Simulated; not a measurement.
# Calculations on AlAs

### Vibrations

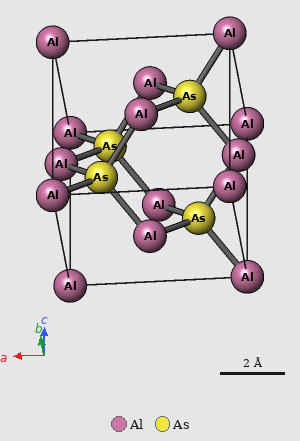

Phonons of a crystal of AlAs relaxed at 1 GPa, at the zone centre. The picture is a ball-and-stick view of the conventional cell (4 times the calculation's cell), seen from a free direction. Lengths and directions refer to the drawn axes.

These are results of DFT PBEsol, scalar-relativistic, plane waves, PAW, not measurements.

Input
```yaml
crystal:
  lattice:
    - [0.0, 2.8246631035, 2.8246631035]
    - [2.8246631035, 0.0, 2.8246631035]
    - [2.8246631035, 2.8246631035, 0.0]
  atoms:
    - { symbol: Al, position: [0.0, 0.0, 0.0] }
    - { symbol: As, position: [0.75, 0.75, 0.75] }
basis:
  ecutwfc: 420
kpoints:
  mp_grid: { grid: [8, 8, 8] }
hamiltonian:
  xc: pbesol
scf:
  occupations: { method: fixed }
output:
  eigenvalues: true
phonons:
  method: dfpt
  dielectric: true
  rigid_motions: translations
  eigenvectors: true
```

Command:
```bash
dft run input.yaml --threads 1 --pin off --max-ram 3072MiB --backend cpu --events-out ev --progress --plain --runs-dir out
```

Frequencies are those without the non-analytic (LO–TO) term.

Question: List the optical modes.

Answer: The calculation's cell holds 2 atoms, so there are 3 optical modes, in 1 level. The optical modes span T₂. No level is unstable.

```
level  symmetry  frequency (cm⁻¹)                    activity
    1        T₂               359  infrared- and Raman-active
```

The displacement patterns (one member of each degenerate set):

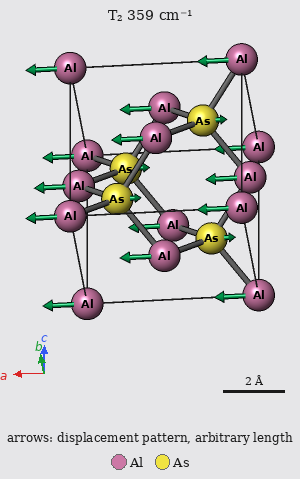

### One mode

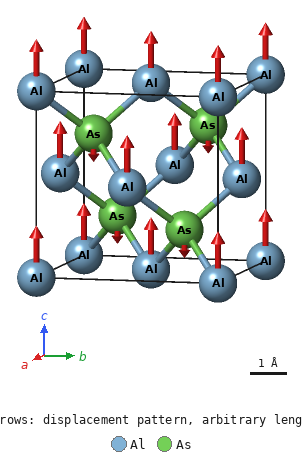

One vibrational mode of crystalline AlAs relaxed at 30 GPa at the zone centre. The red arrows give the relative displacements of the atoms. The picture is a ball-and-stick view of the conventional cell (4 times the calculation's cell), seen slightly off an axis. Lengths and directions refer to the drawn axes.

Method: DFT PBEsol, scalar-relativistic, plane waves, PAW.

The input:
```yaml
crystal:
  lattice:
    - [0.0, 2.6119405933, 2.6119405933]
    - [2.6119405933, 0.0, 2.6119405933]
    - [2.6119405933, 2.6119405933, 0.0]
  atoms:
    - { symbol: Al, position: [0.0, 0.0, 0.0] }
    - { symbol: As, position: [0.75, 0.75, 0.75] }
basis:
  ecutwfc: 420
kpoints:
  mp_grid: { grid: [10, 10, 10] }
hamiltonian:
  xc: pbesol
scf:
  occupations: { method: fixed }
output:
  eigenvalues: true
phonons:
  method: dfpt
  dielectric: true
  rigid_motions: translations
  eigenvectors: true
```

Run as
```bash
dft run input.yaml --threads 1 --pin off --max-ram 3072MiB --backend cpu --events-out ev --progress --plain --runs-dir out
```

Frequencies are those without the non-analytic (LO–TO) term.

Q: Give the symmetry, activity and frequency of this mode.

A: This is the T₂ mode (triply degenerate; one member of the set is drawn) at 467 cm⁻¹, the only optical level, infrared- and Raman-active by symmetry. The Al sublattice moves against the As sublattice, along c; the kinetic energy is shared as Al 74 %, As 26 %. Its infrared intensity is 14 (D/Å)²/amu for the set. The value is the transverse one; the longitudinal partner lies at 500 cm⁻¹.

### Softest mode

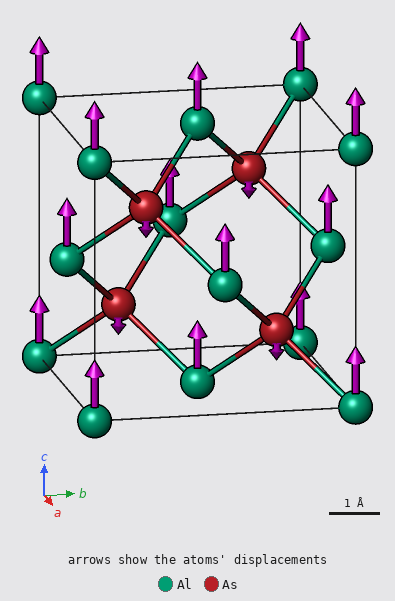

The lowest optical mode of solid AlAs relaxed at 16 GPa, space group F-43m (No. 216), at the zone centre. Displacements are drawn as purple arrows; their common scale and sign are arbitrary. A ball-and-stick model of the conventional cell (4 times the calculation's cell), seen slightly off an axis. Lengths and directions refer to the drawn axes.

Computed with an electronic-structure code, DFT PBEsol, scalar-relativistic, plane waves, PAW.

Input file:
```yaml
crystal:
  lattice:
    - [0.0, 2.6910106959, 2.6910106959]
    - [2.6910106959, 0.0, 2.6910106959]
    - [2.6910106959, 2.6910106959, 0.0]
  atoms:
    - { symbol: Al, position: [0.0, 0.0, 0.0] }
    - { symbol: As, position: [0.75, 0.75, 0.75] }
basis:
  ecutwfc: 420
kpoints:
  mp_grid: { grid: [10, 10, 10] }
hamiltonian:
  xc: pbesol
scf:
  occupations: { method: fixed }
output:
  eigenvalues: true
phonons:
  method: dfpt
  dielectric: true
  rigid_motions: translations
  eigenvectors: true
```

Launched with:
```bash
dft run input.yaml --threads 1 --pin off --max-ram 3072MiB --backend cpu --events-out ev --progress --plain --runs-dir out
```

Frequencies are those without the non-analytic (LO–TO) term.

Question: Is this crystal at a minimum with respect to the drawn distortion?

Answer: Yes: this softest mode has a real frequency, and so have all others here. That speaks for this wave vector alone: the rest of the zone isn't judged here. This is the T₂ mode (triply degenerate; one member of the set is drawn) at 423 cm⁻¹, the only optical level, infrared- and Raman-active by symmetry. The Al sublattice moves against the As sublattice, along c; the kinetic energy is shared as Al 74 %, As 26 %. Its infrared intensity is 15 (D/Å)²/amu for the set. The value is the transverse one; the longitudinal partner lies at 457 cm⁻¹.

Time and hardware: 3 timed runs behind this (PBEsol phonon) took 46 to 72 s of wall time each, on one thread of Intel Xeon Platinum 8259CL (Skylake/Cascade Lake) or Intel Xeon Platinum 8375C (Ice Lake). The hosts were shared, and the program was a development build.
